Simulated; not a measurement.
System: In$_{3}$Pt$_{2}$.

Space group P-3m1; the calculation finds a residual pressure of about 4 GPa at this fixed cell. Spin-orbit coupling, left out here, splits and shifts the levels of such heavy elements, by tenths of an eV up to several eV. The cell comes from a database of computed structures, not from a measurement.

```
In Pt
1.0
     4.57226    0.00000    0.00000
    -2.28613    3.95969    0.00000
     0.00000    0.00000    5.57638
In Pt
3 2
Cartesian
  0.0000 0.0000 0.0000
  2.2862 1.3199 1.9499
  0.0000 2.6398 3.6265
  2.2862 1.3199 4.6684
  0.0000 2.6398 0.9080
```

The calculation used an electronic-structure code, DFT PBE, scalar-relativistic, plane waves, PAW.

What makes up the frontier states of this crystal?

Answer. The calculation finds no gap at the Fermi level. The states at the Fermi level: In 5p (50 %), Pt 5d (30 %) and In 5s (15 %) by Löwdin projection on a minimal orbital set; in space Pt about 60 % and In about 40 %. The two measures disagree here: the projection uses a minimal set of atomic orbitals, while the spatial cells share out diffuse density by volume.

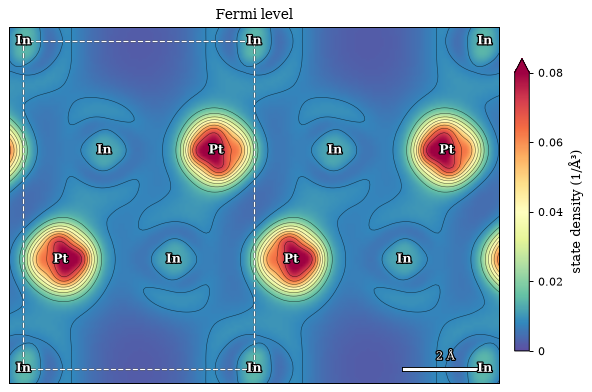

Computed densities of these states (window −0.25 to +0.25 eV about the Fermi level) on the (110) plane of the conventional cell.

In a PAW calculation such maps are meaningful between the atoms, not at the nuclei.

Run time: 8.8 s on 2 threads of Intel(R) Xeon(R) Processor @ 2.70GHz (shared host), peak memory 0.59 GiB.
